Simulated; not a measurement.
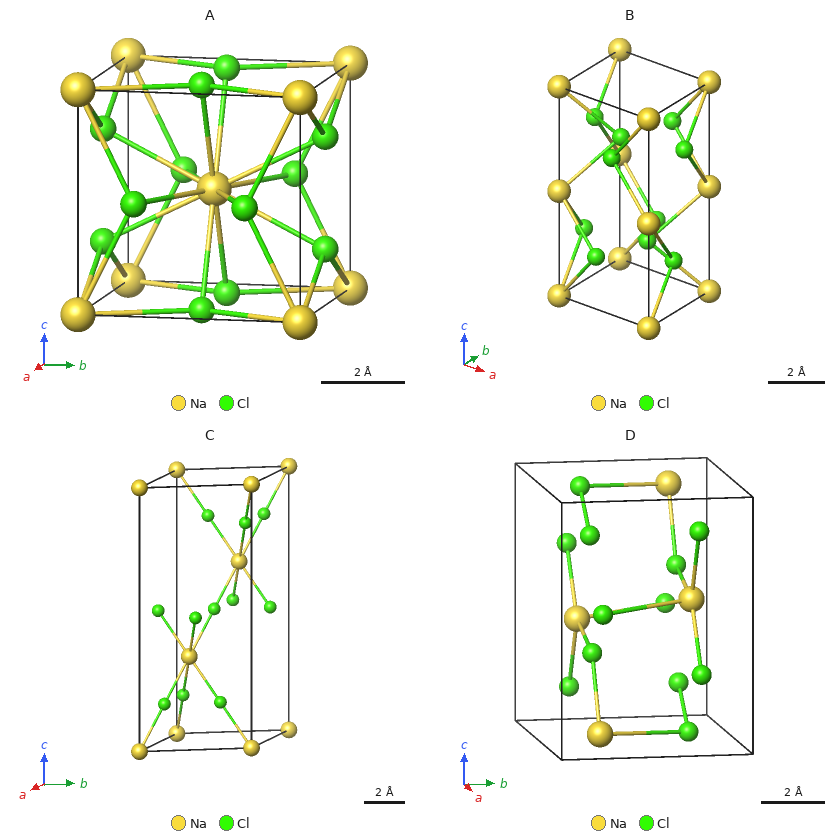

Four structures of NaCl₃, each relaxed to rest (conventional cells in solid outline, small ones repeated, each panel with its own scale). Method: DFT PBE, scalar-relativistic, plane waves, PAW, without spin polarisation.

> Name the structure in each panel.

A: Cr₃Si (A15) type, Pm-3n; B: 8 atoms a cell on a primitive hexagonal lattice, P6_3/mcm; C: 12 atoms a cell on a rhombohedral (trigonal R) lattice, R-3m; D: 16 atoms a cell on a primitive orthorhombic lattice, Pnma.

> Which of these is lowest in energy, and how far above it do the others lie?

D, then A (+254 meV/atom), C (+298 meV/atom) and B (+308 meV/atom), energies at zero smearing.

> Collect the results in a table.

| panel | structure | E − E(lowest) (meV/atom) | volume (Å³/atom) | gap (eV) |
| --- | --- | --- | --- | --- |
| D | Pnma | 0 | 26.8 | 2.57 |
| A | Pm-3n | 254 | 21.1 | metal |
| C | R-3m | 298 | 32.8 | metal |
| B | P6_3/mcm | 308 | 25.0 | metal |

Some of these may be structure types tried for this composition rather than known phases, and the most stable form need not be among them. Gaps are taken on the k-mesh, the band path or extra points of each run.

Timing: 4 timed runs behind this (PBE cell relaxation; inputs of 4 to 16 atoms) needed 43 s to 2.5 min of wall time each, on one thread of Arm Neoverse V1 or Intel Xeon Platinum 8259CL (Skylake/Cascade Lake). The hosts were shared, and the program was a development build.
